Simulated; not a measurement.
Input

```
crystal:
  lattice:
    - [4.7799675404, 0.0, 0.0]
    - [-2.3899837702, 4.1395733193, 0.0]
    - [0.0, 0.0, 6.5547553952]
  atoms:
    - { symbol: Ta, position: [0.5, 0.0, 0.0] }
    - { symbol: Ta, position: [0.5, 0.5, 0.6666666667] }
    - { symbol: Ta, position: [0.0, 0.5, 0.3333333333] }
    - { symbol: Si, position: [0.1582725695, 0.3165451391, 0.0] }
    - { symbol: Si, position: [0.8417274305, 0.1582725695, 0.6666666667] }
    - { symbol: Si, position: [0.6834548609, 0.8417274305, 0.3333333333] }
    - { symbol: Si, position: [0.8417274305, 0.6834548609, 0.0] }
    - { symbol: Si, position: [0.1582725695, 0.8417274305, 0.6666666667] }
    - { symbol: Si, position: [0.3165451391, 0.1582725695, 0.3333333333] }
basis:
  ecutwfc: 500
kpoints:
  mp_grid: { grid: [12, 12, 6] }
hamiltonian:
  xc: r2scan
scf:
  occupations: { method: gaussian, width: 0.15 }
output:
  forces: true
  stress: true
  eigenvalues: true
  write_density: true
  write_potential: true
  elf: true
  volumetric_format: npy
```

Command:

```sh
dft run input.yaml --threads 2 --pin off --max-ram 5120MiB --backend cpu --events-out ev --progress --plain --runs-dir out
```

Below, planes, directions and counts refer to the conventional cell (a = 4.78 Å, b = 4.78 Å, c = 6.55 Å, α = 90.00°, β = 90.00°, γ = 120.00°).

Space group P6₄22; computed without spin polarisation.

The calculation used DFT r2SCAN, scalar-relativistic, plane waves, PAW.

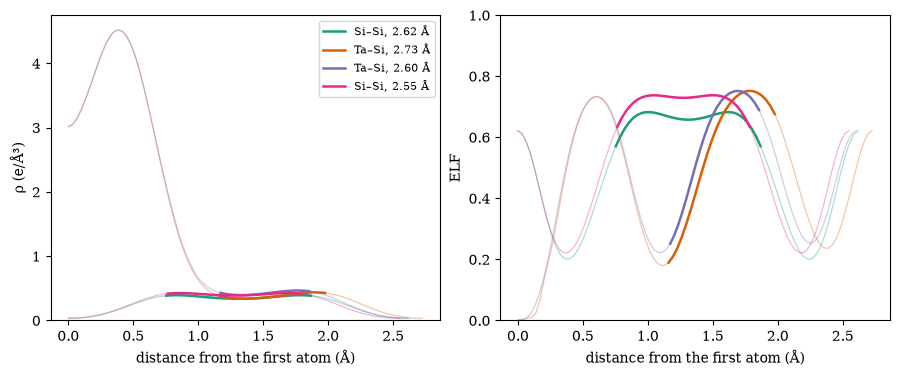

TaSi2. Valence charge density (pseudo) and ELF along straight lines between neighbouring atoms. Thin, pale parts lie inside the atomic spheres.

The density is the valence pseudo-density of a PAW calculation; it isn't the true density close to the nuclei.

Question: What can be read from the curves?

Answer: Si–Si (2.62 Å): ρ at the midpoint is about 0.34 e/Å³; the ELF peaks at about 0.70 between the atoms.
Ta–Si (2.73 Å): ρ is about 0.34 e/Å³ halfway; the ELF peaks at about 0.75 in the valence shell of Si, 1.0 Å from its nucleus, and is about 0.40 at the midpoint.
Ta–Si (2.60 Å): ρ is about 0.4 e/Å³ halfway; the ELF peaks at about 0.75 in the valence shell of Si, 0.9 Å from its nucleus, and is about 0.40 at the midpoint.
Si–Si (2.55 Å): ρ is about 0.39 e/Å³ halfway; the ELF peaks at about 0.75 between the atoms.

A run of the r2SCAN single point behind this (9 atoms in its input) needed 41 s of wall time on 2 threads of Intel Xeon Platinum 8259CL (Skylake/Cascade Lake), with a peak memory of 0.83 GiB. The host was shared, so the time is rough. The program was a development build.
